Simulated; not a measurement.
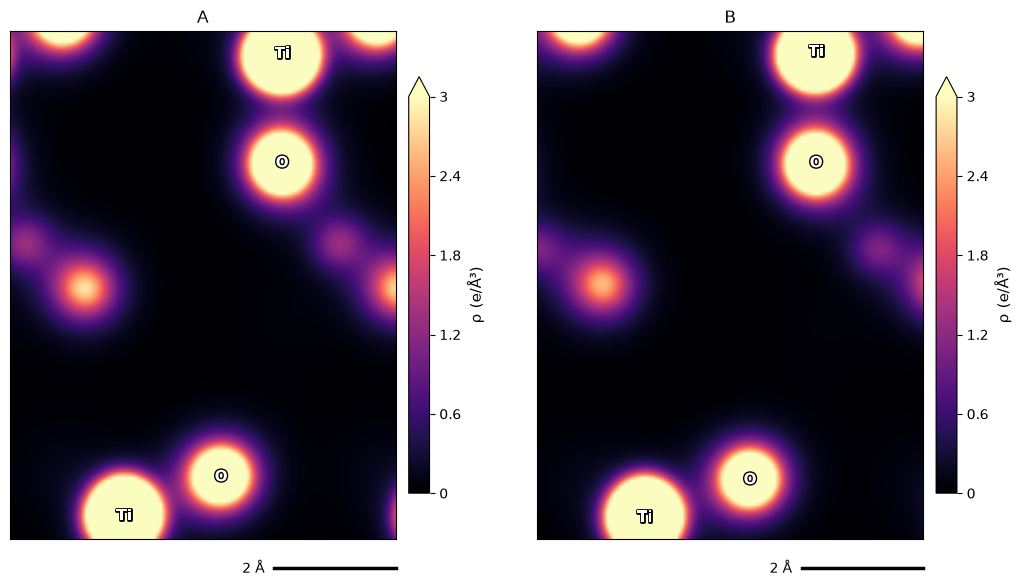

TiO$_{2}$. The valence charge density (pseudo) of two cells that differ in size and shape, on the (011) plane of each (indices in the axes of the calculation cell), at one length scale and on one colour scale; one has 16.0 and the other 18.0 Å³ an atom.

Method: DFT LDA, scalar-relativistic, plane waves, PAW.

Core electrons are frozen (PAW), and the valence fields are smoothed inside the atomic spheres.

The larger cell:

```xyz
9
Lattice="5.6424 0.0000 0.0000 -2.8212 4.8864 0.0000 0.0000 0.0000 5.8821" Properties=species:S:1:pos:R:3 pbc="T T T"
Ti    2.5769    0.0000    1.9607
Ti   -1.2885    2.2317    3.9214
Ti    1.5327    2.6547    0.0000
O     1.5323    1.3997    1.3286
O     3.6641    0.6272    3.2893
O     3.2672    2.8596    5.2500
O     0.4460    2.0268    4.5534
O    -1.2889    3.4868    2.5928
O     0.8429    4.2593    0.6321
```

The smaller cell: a = 5.208 Å, b = 5.208 Å, c = 6.117 Å, α = 90.00°, β = 90.00°, γ = 120.00°.

Q: Which is the denser cell? Describe the effect of the change.

A: Panel A is the smaller cell, by 11 % in volume. From the larger cell to the smaller, one Ti–O contact goes from 1.86 to 1.74 Å, and the density at its midpoint from 0.91 to 1.2 e/Å³; the pressure goes from −9 to 6 GPa; the Kohn–Sham gap goes from 3.3 eV to 3.7 eV.

Two timed runs behind this (LDA single point; inputs of 9 atoms) took 4 s of wall time each, on 2 threads of AMD EPYC 9R45 (Zen 5). Launch command: `dft run input.yaml --threads 2 --pin off --max-ram 5120MiB --backend cpu --events-out ev --progress --plain --runs-dir out`. The hosts were shared, so the times are rough. The program was a development build.
